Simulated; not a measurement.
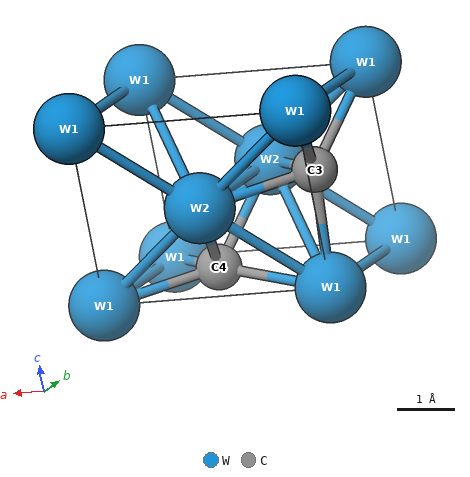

*The input geometry (ball-and-stick view of the cell of the calculation, seen slightly off an axis; atoms are numbered from 1 in the order of the input).*

Near neighbours in the crystal (not all of them lie inside the picture): W has 6 C at 2.19 Å and 8 W at 2.83 to 2.90 Å; C has 6 W at 2.19 Å.

Band-structure calculation, with input and output: WC

System: WC (P-6m2, 4 atoms in the cell).
Method: DFT with PBEsol, PAW plane waves, no spin polarisation.

The structure derives from an entry of the Crystallography Open Database. Figures and captions count atoms from 1; the log counts them from 0 in places.

### Input
```yaml
crystal:
  lattice:
    - [2.90269351, 0.0, 2.83400611]
    - [-1.45134676, 2.51380868, 0.0]
    - [2.90269351, 0.0, -2.83400611]
  atoms:
    - { symbol: W, position: [0.0, 0.0, 0.0] }
    - { symbol: W, position: [0.5, 0.0, 0.5] }
    - { symbol: C, position: [0.083335, 0.33333, 0.583335] }
    - { symbol: C, position: [0.583335, 0.33333, 0.083335] }
  symmetry: { tolerance: 0.0003 }
kpoints:
  mp_grid: { grid: [9, 9, 9], shift: [0, 0, 0] }
  band_path:
    path:
      - [0.0, 0.0, 0.0]
      - [0.49999991, -1.2e-07, 0.49999991]
      - [0.33333327, 0.33333327, 0.33333327]
      - [0.0, 0.0, 0.0]
      - [0.5, 0.0, -0.5]
      - [0.99999991, -1.2e-07, -9.0e-08]
      - [0.83333327, 0.33333327, -0.16666673]
      - [0.5, 0.0, -0.5]
      - [0.99999991, -1.2e-07, -9.0e-08]
      - [0.49999991, -1.2e-07, 0.49999991]
      - [0.83333327, 0.33333327, -0.16666673]
    npoints: 14
magnetization:
  spin_polarized: false
scf:
  occupations: { method: fermi_dirac }
  lower_state_search: "off"
  max_iter: 200
hamiltonian:
  pseudopotentials: { kind: paw }
  xc: pbesol
basis:
  ecutwfc: 420
  fft_grid_basis: typed
output:
  forces: true
  stress: true
  eigenvalues: true
  bader: true
  populations: true
  elf: true
  write_potential: true
  volumetric_format: npy
  dos:
    e_range: [-12, 8]
    de: 0.05
    projected: { site_lists: { C: [C], W: [W] } }
  write_density: true
checkpoint:
  read: saved_state
```

Machine: 1 thread of Intel Xeon (Sapphire Rapids), 10 GiB of memory available, shared host.

Run as:
```bash
dft run input.yaml --threads 1 --pin off --max-ram 2560MiB --backend cpu --events-out ev --progress --plain --runs-dir out
```

### The program's output
```
Warning: the atoms were moved onto the symmetric positions of the space group found under crystal.symmetry.tolerance 3.0e-4 (fractional; no operation is sought that the atoms, as they stand in a round, miss by more than twice it, and no atom is moved by as much as it), and the run uses the moved positions. Before a round's move an operation carried an atom to 1.45e-5 Å from where it should land, the largest such distance. Atom 2 (counting from 0) moved farthest, by 1.45e-5 Å; the longest move in fractions of the cell, of whichever atom, is 0.01 of the tolerance, in 1 round. To run the atoms as typed, lower crystal.symmetry.tolerance until the operations that they miss are no longer found, or set crystal.symmetry.detect: false (a key that needs symmetry detection or time reversal refuses this as the deck is read). The positions used, in the order of the run's atom list: position: [0.0, 1.3877787807814457e-17, 0.0]; position: [0.5, 1.3877787807814457e-17, 0.5]; position: [0.083335, 0.33333500000000005, 0.583335]; position: [0.583335, 0.33333500000000005, 0.083335]; The lattice was moved too: crystal.lattice misses the space group found at crystal.symmetry.tolerance 3.0e-4 in a digit that the deck types, which is why this is a warning: making the lattice exact moves one of its numbers by a whole unit of that number's last typed decimal, or more. The operation that it misses by the most changes a squared length by the fraction 1.62e-6. The run uses the lattice that is a stretch of the typed one, with no rotation, onto the one that keeps every operation to a double's rounding (on a very oblique basis the stretch itself rounds by more); the deck's lattice vector that moved farthest moved by 1.18e-6 Å. To run the lattice as typed, set crystal.symmetry.tolerance under 1.62e-6, the least fraction by which an operation that the lattice misses changes a squared length (the same key also sets how far an atom may lie from its image, so lowering it can lose operations that the atoms keep only within it), or set crystal.symmetry.detect: false, as for the atoms. crystal.lattice made exact, in Å and degrees: [[2.902694531067154, -5.895129786779816e-7, 2.83400611], [-1.4513477810672737, 2.5138080904868096, 0.0], [2.902694531067154, -5.895129786779816e-7, -2.83400611]]. Pasted over the deck's crystal.lattice, beside positions in fractional coordinates, it runs the same cell (given as lengths and angles, that cell in the form's own orientation, a rigid turn of the misfit's size from the one run here, for which a checkpoint.post_process_only pass over this run's state can be refused: where this run relaxes nothing, give such a pass this deck's own crystal.lattice, as typed; behind a relaxation, as crystal.lattice, the state's own cell, identity.cell in its checkpoint.json), and a matrix so pasted ends this notice, except on a very skew basis of the lattice, where the rounding of the pasted numbers themselves can read as a misfit: the cell is then moved again, and that move is told again. The lattice as run is in this notice's lattice.as_run_ang field (Run.prep()["deck_notices"] in Python, the deck_notice line of an events file, deck_notices of dft run --dry-run=json, or deck_notices in record.json in the deck's checkpoint.write directory).
Warning: checkpoint.read: basis.xc_grid differs: saved 1, current 2 (points along each axis for each point of the dense box; where the key is left out runs that use forces, runs that use the stress, dielectric runs by a finite field, finite-displacement phonons, runs of phonons.displacement_patterns under a GGA or a meta-GGA, phonons by method: dfpt, dielectric runs by the response, runs on support functions, runs on PAW files under a meta-GGA or a hybrid on one, runs at kind: all_electron or under a hybrid on a GGA, runs under a text's formulas of a gradient, and runs on PAW files that evaluate rPW86 or Becke's exchange or LYP's correlation can take a finer level, which can go by the root key accuracy; a number is taken as typed: the saved number, typed, holds this deck to the state's level, where the deck is accepted there); the SCF iterates at this deck's level from the saved density; a trajectory continued from that state goes on on another energy surface; basis.xc_grid: 1, typed and accepted, keeps it on the saved one
Engine: dft, x86_64-unknown-linux-gnu
Pseudopotentials: kind: paw
Pseudopotential: W, paw, valence charge 14, recommended cutoff 420 eV (normal), W.paw
Pseudopotential: C, paw, valence charge 4, recommended cutoff 420 eV (normal), C.paw
Functional definition: PBEsol
  exchange = pbesol_x
  correlation = pbesol_c
Crystal: 4 atoms, lattice volume = 41.358 Å³
Basis set: ecut = 420 eV, 817 PW (Γ), exchange–correlation on 60×40×60 points (8 copies of the dense FFT grid, shifted against one another)
Bands: 22, of which v1, the nominal top of the filled ones, is band 18 counted from 1 (17 counted from 0)
Symmetry: 8 space group operations
Space group: P-6m2 (ITA 187), of the structure as read, at distance tolerance 1.0e-3 Å
k-points: 125 of 729 (time reversal used)
Non-local potential: W, projectors of the file, l = 0: 3, l = 1: 2, l = 2: 2, l = 3: 1
Non-local potential: C, projectors of the file, l = 0: 2, l = 1: 2, l = 2: 1
PAW form: soft (Blöchl's): semilocal exchange-correlation on the pseudo side does not see the compensation charge
PAW frozen core: W, regenerated for the run's functional, and the local potential with it (the file was generated under x = pbe(κ = 0.804, μ = 0.2195149727645171), c = pbe(β = 0.06672455060314922))
PAW frozen core: C, regenerated for the run's functional, and the local potential with it (the file was generated under x = pbe(κ = 0.804, μ = 0.2195149727645171), c = pbe(β = 0.06672455060314922))
PAW one-centre angular grid: W, 590 points (default); XC on 64 Gauss nodes
PAW one-centre angular grid: C, 110 points (default); XC on 64 Gauss nodes
Initial density: read from a saved state, or passed on in memory by an earlier SCF of this step, an earlier step, the calling program or the single point that the run made first
Initial wavefunctions: pseudopotential atomic-orbital guess
Functional: x = pbesol(κ = 0.804, μ = 0.12345679012345678), c = pbesol(β = 0.046)
iter 1 solved again at ethr=5.81e-7 eV; its pass at ethr=3.10e-3 eV (dr2=2.09e-4 eV) is discarded
SCF iter   1: F=—  HF=-21007.467078 eV  |F-HF|=—  |Δ(HF+E_count)|=         —  Δρ=1.84e-3  dr2=1.96e-4  ethr=5.81e-7  ⟨swp⟩=2.1  Hψ=18628  notcnv=0
preconditioner: auto → Kerker (q_TF=auto, 2.666 Å⁻¹)  [metal: Δε(μ)=0.055 eV  Ē_g=8.475 eV  σ=0.100 eV  W_gap=0.14  n_scr=16 (ndim 8)  ℏωp=25.8 eV  f_vac=0.000  D(μ)=0.69/eV (n_scr^D=4)]
SCF iter   2: F=—  HF=-21007.467426 eV  |F-HF|=—  |Δ(HF+E_count)|=   3.48e-4  Δρ=9.39e-4  dr2=3.97e-5  ethr=5.44e-7  ⟨swp⟩=2.4  Hψ=3676  notcnv=0
SCF iter   3: F=—  HF=-21007.467550 eV  |F-HF|=—  |Δ(HF+E_count)|=   1.24e-4  Δρ=1.40e-4  dr2=2.41e-6  ethr=1.10e-7  ⟨swp⟩=2.2  Hψ=4556  notcnv=0
SCF iter   4: F=—  HF=-21007.467552 eV  |F-HF|=—  |Δ(HF+E_count)|=   1.82e-6  Δρ=2.66e-5  dr2=1.44e-7  ethr=6.69e-9  ⟨swp⟩=2.5  Hψ=4318  notcnv=0
SCF iter   5: F=-21007.467552 eV  HF=-21007.467552 eV  |F-HF|=5.75e-10  |Δ(HF+E_count)|=   2.39e-8  Δρ=2.53e-6  dr2=2.32e-9  ethr=2.78e-10  ⟨swp⟩=8.8  Hψ=17207  notcnv=0
SCF 1 converged in 5 iterations: F = -21007.467552 eV  dr2 = 2.32e-9
  greatest PAW one-centre occupation: 1.000 electrons in one spin orbital (limit 2), on the W atom at site 1 (counted from 0), in its partial waves of l = 0
```

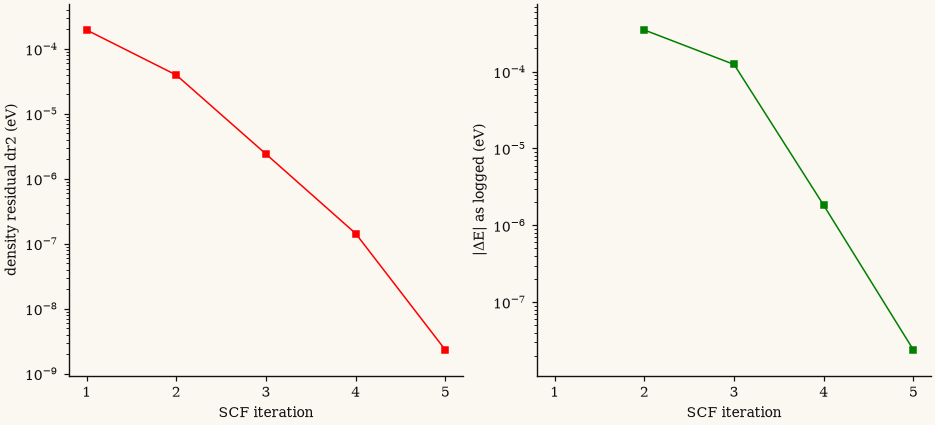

*Convergence of the self-consistent field: density residual dr2 and size of the energy change against the SCF iteration.*

The residual falls at every step.

```
NSCF: frozen V_eff on 141 k-points
SCF converged after 5 iterations
Free energy (F): -21007.467552 eV
Harris-Foulkes:  -21007.467552 eV  (|F-HF|=5.75e-10)
Internal energy: -21007.445548 eV  (E = F + TS)
E sigma→0 (E₀):  -21007.456550 eV
Entropy (-TS):   -0.022003 eV (-5.501 meV/atom)
Fermi energy:    20.533591 eV
--- Per-component energies (eV) ---
  E_band       = -118.402949
  E_kinetic    = 1083.625953
  E_local      = -1329.021652  (includes V_loc(G=0)·N_el)
  E_nonlocal   = 56.218643
  E_hartree    = 468.747639
  E_xc         = -629.033812
  E_vxc        = -600.061090  (∫ρ·V_xc dr)
  E_paw        = -17061.690122  (= ΣΔE_a)
  E_vpaw       = -266.660383  (= ΣTr[D̂ρ^β])
  E_aug_tail   = -0.000129  (compensation charges beyond the density's cutoff)
  E_ewald      = -3596.777853
  E_core_change = 0.485785  (= ΣΔE_core)
  E_smearing   = -0.022003  (= −TS)
  E_closure    = -0.000000  (closes the sum)
  Σ components = -21007.467552   (vs F -21007.467552, Δ=0.00e0)
--- Forces (eV/Å), atoms counted from 1 ---
  atom   1  W      0.00223041     0.00128773     0.00000000
  atom   2  W      0.00223041     0.00128773     0.00000000
  atom   3  C     -0.00222865    -0.00128671     0.00000000
  atom   4  C     -0.00222865    -0.00128671     0.00000000
  max |Σ_I F_I| component: 3.52e-6 eV/Å
--- Stress (GPa, compression-positive) ---
       -1.586277       0.140533      -0.000000
        0.140533      -1.748550       0.000000
        0.000000       0.000000      -2.925581
  P = ⅓ Tr σ = -2.0868 GPa (-20.868 kbar)
--- Band table (eV; the first three rows and the last of 125) ---
  k-point 0: bands = ["-53.3497", "-53.2490", "-17.9752", "-17.9513", "-17.3729", "-17.3705", "-17.2593", "-17.2590", "6.0699", "9.2479", "14.0350", "16.1687", "16.1804", "16.3353", "17.1712", "17.1713", "20.6276", "20.8270", "23.7572", "23.7575", "24.9835", "25.8598"]
  k-point 1: bands = ["-53.3467", "-53.2520", "-17.9563", "-17.9365", "-17.3911", "-17.3700", "-17.2834", "-17.2632", "6.2282", "9.2984", "13.9576", "16.1728", "16.3000", "16.4454", "17.0790", "17.2815", "20.3328", "20.4953", "23.4383", "23.7630", "24.6992", "25.5009"]
  k-point 2: bands = ["-53.3378", "-53.2607", "-17.9049", "-17.8892", "-17.4499", "-17.3614", "-17.3522", "-17.2744", "6.6817", "9.3786", "13.8494", "16.1381", "16.6382", "16.6450", "16.8413", "17.5813", "19.6335", "19.7911", "22.7061", "23.8104", "23.9403", "24.7427"]
  k-point 124: bands = ["-53.3026", "-53.2879", "-18.1120", "-18.0605", "-17.5180", "-17.2629", "-17.2528", "-17.2072", "9.6304", "10.0686", "12.1449", "13.5482", "16.7917", "16.9259", "18.1640", "18.3493", "19.5054", "20.1597", "20.2306", "22.2936", "24.3159", "24.5112"]
--- Löwdin populations: 4 sites ---
  site symbol       q [e]
     0      W     13.2152
     1      W     13.2152
     2      C      4.7020
     3      C      4.7020
  spilling = 0.004603 (of n_electrons = 36.000000)
--- Bader charges: 4 sites ---
  site symbol  charge [e]  shift [e]
     0      W      1.3850     0.0035
     1      W      1.3850     0.0035
     2      C     -1.3850     0.0035
     3      C     -1.3850     0.0035
  estimated error of the sums over rays = 7.5e-4 e
```

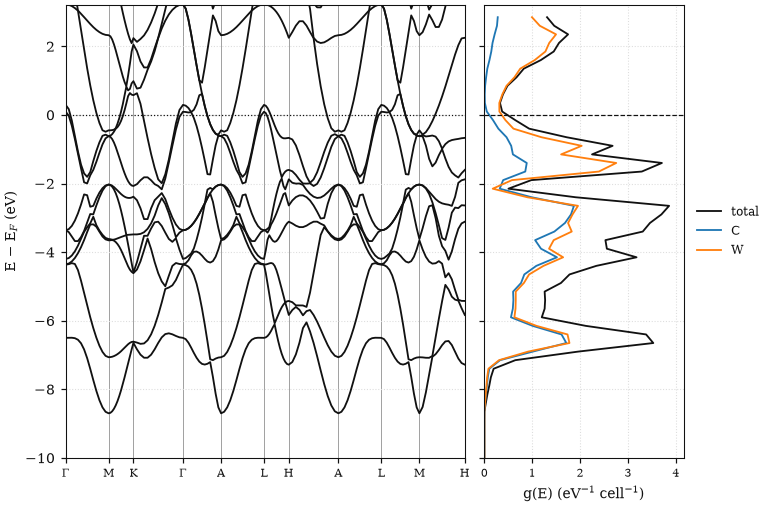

*Band structure along Γ–M–K–Γ–A–L–H–A–L–M–H and density of states (projected on Löwdin-orthogonalised atomic shells), with energies from the Fermi level.*

Bands cross the Fermi level: a metal at this level of theory.

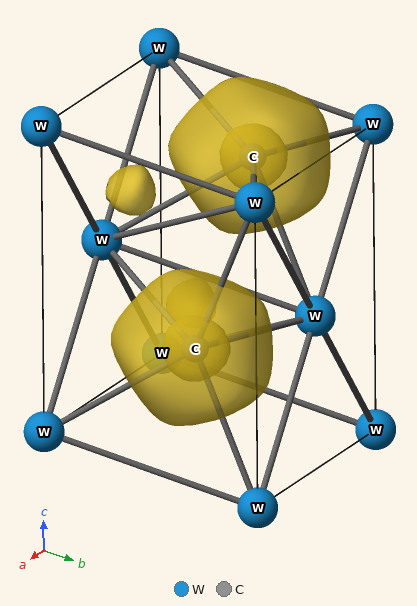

*Isosurface of the ELF at 0.55 (yellow), seen slightly off an axis. Only the valence region is drawn (cores and ρ < 0.01 e/Å³ removed). Sticks mark near contacts. The outline is the calculation cell with its axes reversed.*

Along the contacts the grid gives the following. W–C (2.19 Å): the ELF is about 0.30 at the midpoint. W–W (2.83 Å): the ELF is about 0.30 at the midpoint; no localised pair between them. The plotted fields are those of the smooth pseudo-waves, so they aren't physical inside the PAW spheres.

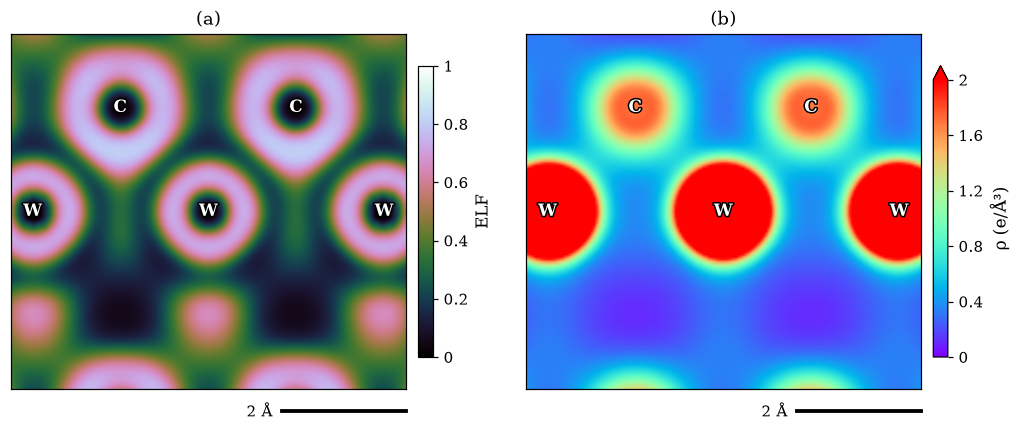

*(a) ELF; (b) valence charge density (pseudo) on the (111) plane of the calculation cell with its axes reversed.*

The plane passes through W and C nuclei. W–C (2.19 Å): ρ at the midpoint is about 0.67 e/Å³; the ELF is about 0.30 at the midpoint. W–W (2.83 Å): the density is about 0.37 e/Å³ at the midpoint; the ELF is about 0.30 at the midpoint; no shared electron pair. Away from the nuclei the density in this plane falls to 0.11 e/Å³ at its lowest. The strong features right at W lie inside the PAW spheres (semicore, d or f shells) and say nothing about bonding.

### Key numbers

```json
{"quantity": "outcome", "value": "converged"}
{"quantity": "space group (tolerance 0.01 Å)", "value": "P-6m2 (187)"}
{"quantity": "electrons treated", "value": "36"}
{"quantity": "free energy", "value": "−21007.4676 eV"}
{"quantity": "Fermi energy", "value": "20.534 eV"}
{"quantity": "pressure", "value": "−2.09 GPa"}
{"quantity": "electronic character", "value": "metal"}
{"quantity": "largest force (length of the vector)", "value": "0.003 eV/Å"}
{"quantity": "wall time", "value": "50 s"}
{"quantity": "peak memory", "value": "0.46 GiB"}
```

### Remarks

Warnings of the run: the structure was made exactly symmetric. Spin–orbit coupling is left out, which matters for W.
